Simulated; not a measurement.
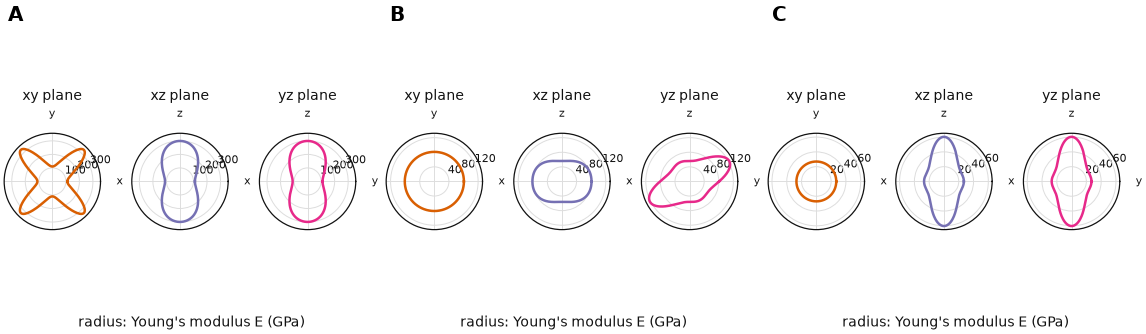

Each panel shows the Young's modulus as a function of direction in the xy, xz and yz planes for one of these solids: SnO₂, P4_2/mnm (No. 136), 12.2 Å³/atom, ions relaxed; Te₂Pd, P-3m1 (No. 164), 23.9 Å³/atom, ions relaxed; TlBi₂, P6/mmm (No. 191), 30.6 Å³/atom, ions relaxed.

Computed with an electronic-structure code: elastic stress-strain coefficients at zero temperature from small strains of the given cell, Voigt order xx yy zz yz xz xy, Cartesian axes of the cell vectors; plane waves with PAW datasets, Γ-centred k mesh. Level: PBEsol, no spin polarisation.

**Which panel belongs to which solid?**

A is SnO₂ (E along x, y, z: 111, 111, 299 GPa); B is Te₂Pd (E along x, y, z: 81.1, 81.1, 56 GPa); C is TlBi₂ (E along x, y, z: 26.9, 26.9, 60.3 GPa).

For Te₂Pd, limits of the calculation: metal sensitive to the k mesh.

For TlBi₂, limits of the calculation: metal sensitive to the k mesh.

Cost: 3 timed runs behind this (PBEsol elastic-constant; inputs of 3 to 6 atoms) took 2.7 to 13 min of wall time each, on 1 to 2 threads of Arm Neoverse V1 or Arm Neoverse V2. The hosts were shared, and the program was a development build.
